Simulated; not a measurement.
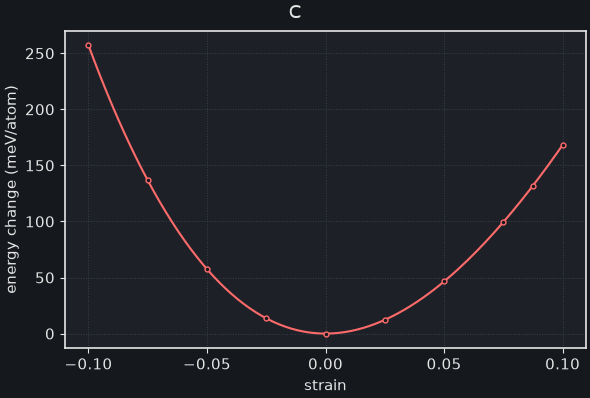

Method: homogeneous strain of a crystal along one Voigt pattern with engineering shear, fractional coordinates fixed, by plane-wave density functional theory with PAW datasets, free energies less that of the undisturbed cell; scalar-relativistic. Level: PBE, no spin polarisation.

wave cutoff 420 eV; k mesh 12×12×12; occupations Gaussian; smearing width 0.05 eV; k shift (0, 0, 0) (mesh steps); start relaxed; strain pattern (0, 1, 0, 0, 0, 0) (xx yy zz yz xz xy with engineering shear).

The given structure:
```
CELL_PARAMETERS angstrom
1.26059 0.72780 14.49111
-1.26059 0.72780 14.49111
0.00000 -1.45560 14.49111
ATOMIC_POSITIONS crystal
C 0.01778 0.01778 0.01778
C 0.98222 0.98222 0.98222
C 0.17260 0.17260 0.17260
C 0.82740 0.82740 0.82740
C 0.20815 0.20815 0.20815
C 0.79185 0.79185 0.79185
C 0.26813 0.26813 0.26813
C 0.73187 0.73187 0.73187
C 0.30368 0.30368 0.30368
C 0.69632 0.69632 0.69632
C 0.41047 0.41047 0.41047
C 0.58953 0.58953 0.58953
C 0.44658 0.44658 0.44658
C 0.55342 0.55342 0.55342
```

Figure. Energy change against strain for C, space group R-3m (No. 166).

The energy rises on both sides of the starting structure, which is therefore the lowest of these points. The energy change is 257 meV/atom at strain −0.1000 and 168 meV/atom at 0.1000; the lowest computed point is at strain 0.0000 (0 meV/atom), and no other minimum shows. The slope of stress against strain at the start, which at zero pressure is the clamped-ion constant C22, is 1160 GPa. The tensile stress at start is 0 GPa.

Timing: 10 of the runs behind this (PBE single point; inputs of 14 atoms) needed 25 to 78 s of wall time each (median 43 s), on 4 threads of Intel Xeon at 2.5 GHz (Skylake/Cascade Lake). Launch command: `dft run input.yaml --threads 4 --pin off --max-ram 9216MiB --backend cpu --events-out ev --progress --plain --runs-dir out`. The hosts were shared with other jobs. The program was a development build.
